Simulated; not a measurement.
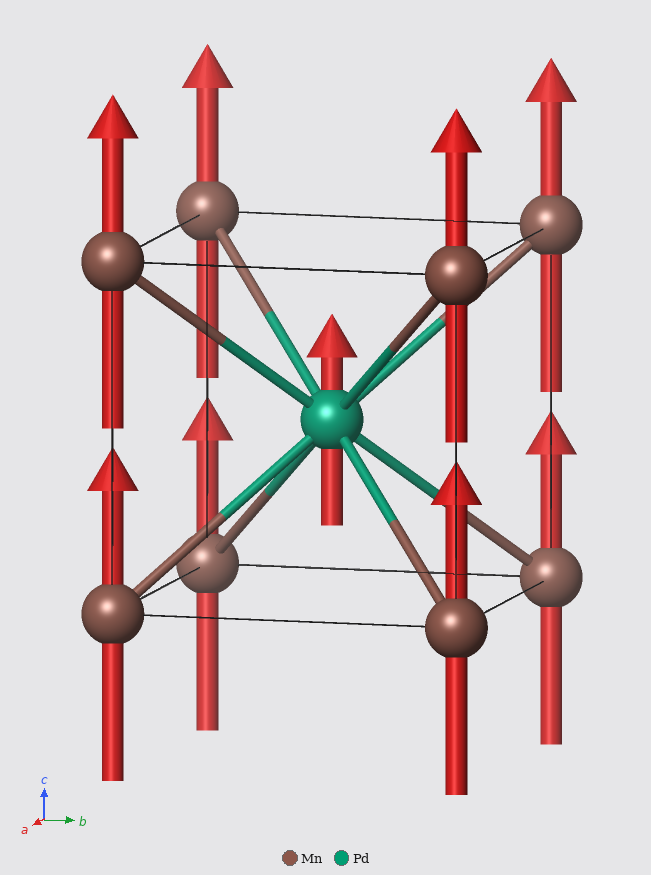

Crystal structure, ball-and-stick style, seen slightly off an axis. The edges of the simulation cell are marked. Arrows are the site magnetic moments above 0.25 μB; longer means larger, and red and blue are up and down (without spin-orbit coupling the axis itself is arbitrary).

This is the state reached for MnPd. Theory: DFT PBE, scalar-relativistic, plane waves, PAW. Numerical settings: plane-wave cutoff 420 eV, k-grid 18×18×18, Gaussian smearing of 0.2 eV, collinear spins.

Q: Describe the spin arrangement.

A: Ferromagnetic (within this cell). Site moments: 1 Mn +4.0 μB and 1 Pd +0.4 μB. The net spin moment of the whole cell is 4.4 μB.

The starting point was a structure listed in the Materials Project. The final geometry of a relaxation with DFT PBE, scalar-relativistic, plane waves, PAW is shown.

Run time: the PBE cell relaxation behind this (2 atoms in its input) took 55 s of wall time on one thread of Arm Neoverse V2, with a peak memory of 0.52 GiB. The host was shared, and the program was a development build.
